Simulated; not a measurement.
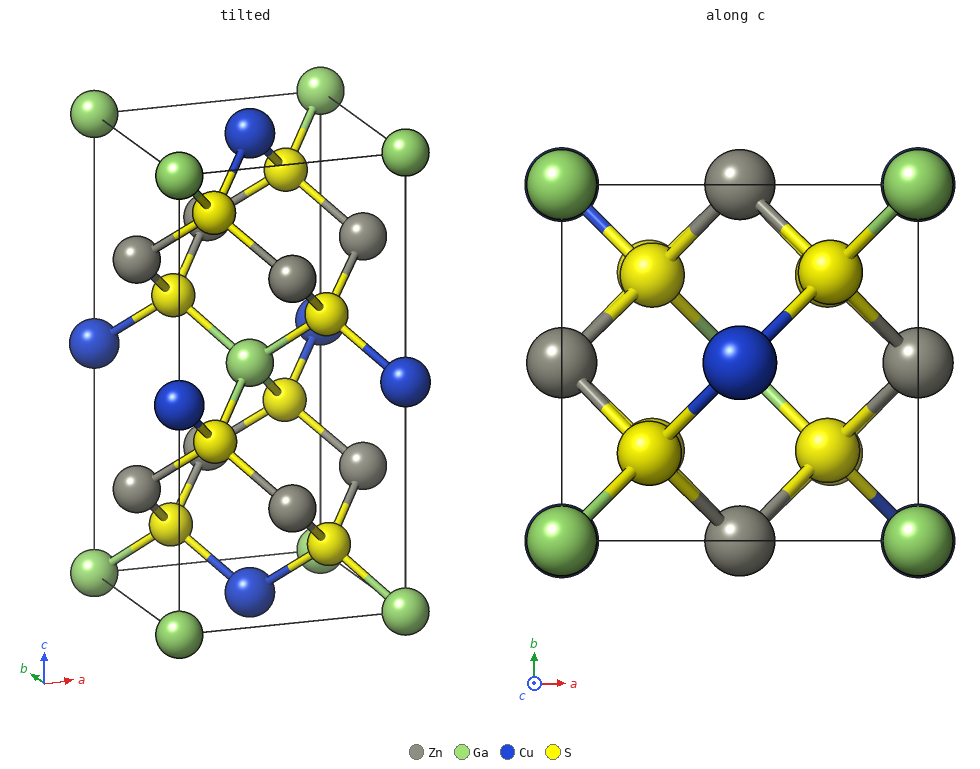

Figure: ball-and-stick view slightly off an axis and along the c axis. The lines enclose the conventional unit cell; boundary atoms appear with their images.

Read off the composition.

Answer. Zn2GaCuS4. The cell holds 4 Zn, 2 Ga, 2 Cu, 8 S, counting shared atoms by their share.

Identify the Bravais lattice.

Answer. Body-centred tetragonal.

What is the Hermann-Mauguin symbol of the space group?

Answer. I-42m (No. 121), with Zn on 4d, Ga on 2a, Cu on 2b and S on 8i.

What kind of network do the bonds form?

Answer. The bonds build a three-dimensional framework.

Its origin is a measured structure from the Crystallography Open Database. It was the input of a calculation with the program.

The run behind this (8 atoms in its input) took 32 s (wall time) on 2 threads (processor not recorded). The program was a development build.
